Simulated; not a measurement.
System: CaF₂, space group Fm-3m (No. 225).

Structure:
```yaml
crystal:
  lattice:
    - [0.00000, 2.73125, 2.73125]
    - [2.73125, 0.00000, 2.73125]
    - [2.73125, 2.73125, 0.00000]
  atoms:
    - { symbol: Ca, position: [0.00000, 0.00000, 0.00000] }
    - { symbol: F, position: [0.25000, 0.25000, 0.25000] }
    - { symbol: F, position: [0.75000, 0.75000, 0.75000] }
```

How it was computed, with an electronic-structure code: biaxial strain in the xy plane and strain along z of a crystal, fractional coordinates fixed, by plane-wave density functional theory with PAW datasets, free energies less that of the undisturbed cell. Level: PBE, no spin polarisation.

- wave cutoff: 420 eV
- k mesh: 8×8×8
- occupations: Gaussian
- smearing width: 0.05 eV
- k shift: (0, 0, 0) (mesh steps)
- start: as given

What does the calculation give for the map of the energy change over strain zz and strain xx = yy? The grid: strain zz −0.08, −0.04, 0, 0.04, 0.08 ; strain xx = yy −0.08, −0.04, 0, 0.04, 0.08.

At the origin the energy is lower than all eight neighbouring grid points, so a minimum lies at or close to the given structure. The energy change is least, 0 meV/atom, at strain zz of 0 and strain xx = yy of 0, and largest, 323 meV/atom, at strain zz of −0.08 and strain xx = yy of −0.08. Near the origin the softest direction lies along strain zz, turned by about 18° so that strain xx = yy takes the opposite sign; the curvature across the valley is 3.3 times that along it.

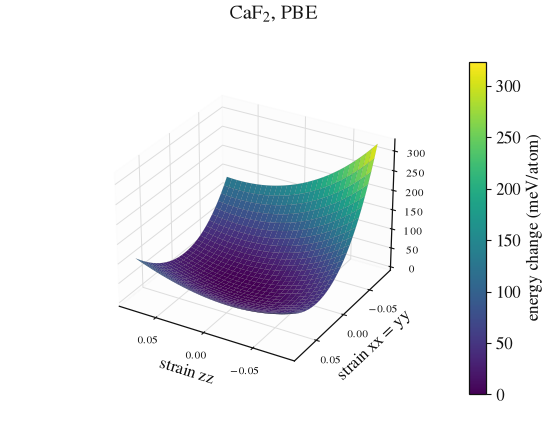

Note: reference crystal is not relaxed.

Cost: 25 of the runs behind this (PBE single point; inputs of 3 atoms) needed 1.2 to 3.2 s of wall time each (median 2.3 s), on one thread of Arm Neoverse V1. Launch command: `dft run input.yaml --threads 1 --pin off --max-ram 2560MiB --backend cpu --events-out ev --progress --plain --runs-dir out`. The hosts were shared, so the times are rough. The program was a development build.
